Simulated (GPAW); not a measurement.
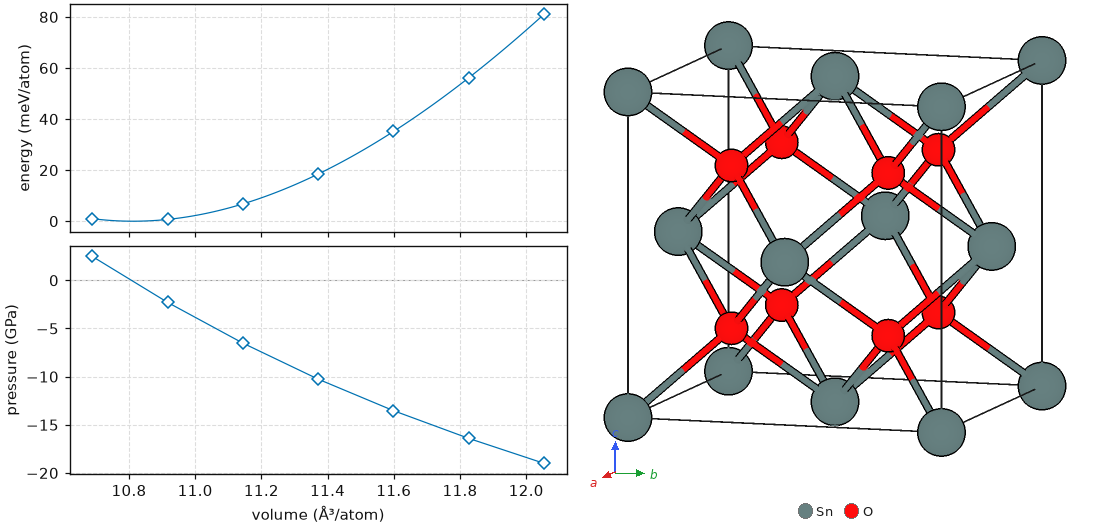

The figure shows the energy and pressure against volume for SnO₂, space group Fm-3m (No. 225). The conventional cell is drawn beside the plot.

Cell as given: a = 3.640 Å, b = 3.640 Å, c = 3.640 Å, α = 60.00°, β = 60.00°, γ = 60.00°; 3 atoms.

How it was computed, with GPAW 26.7.0: PAW DFT in plane waves, on a grid or in atomic orbitals, no spin polarisation; energies at scaled volumes of the given cell, shape and fractions fixed, counted from the fit's minimum, third-order Birch-Murnaghan fit. Level: r2SCAN.

- k mesh: 9×9×9
- occupations: Fermi–Dirac
- smearing width: 0.05 eV
- potentials: GPAW PAW data sets (gpaw data 1.2.1)
- wave cutoff: 800 eV
- program settings: basis pw

The numbers behind the figure:

| volume (Å³/atom) | energy (meV/atom) | pressure (GPa) |
| --- | --- | --- |
| 10.69 | 1.02 | 2.48 |
| 10.92 | 0.68 | −2.29 |
| 11.14 | 6.76 | −6.52 |
| 11.37 | 18.46 | −10.26 |
| 11.60 | 35.13 | −13.53 |
| 11.83 | 56.11 | −16.41 |
| 12.05 | 81.03 | −19.00 |

Note: the fit and the printed pressures don't fully agree, or the minimum lies near the end of the range.

The r2SCAN equation of state behind this (3 atoms in its input) took 7.6 min of wall time on one thread of Arm Neoverse V2. The host was shared with other jobs.
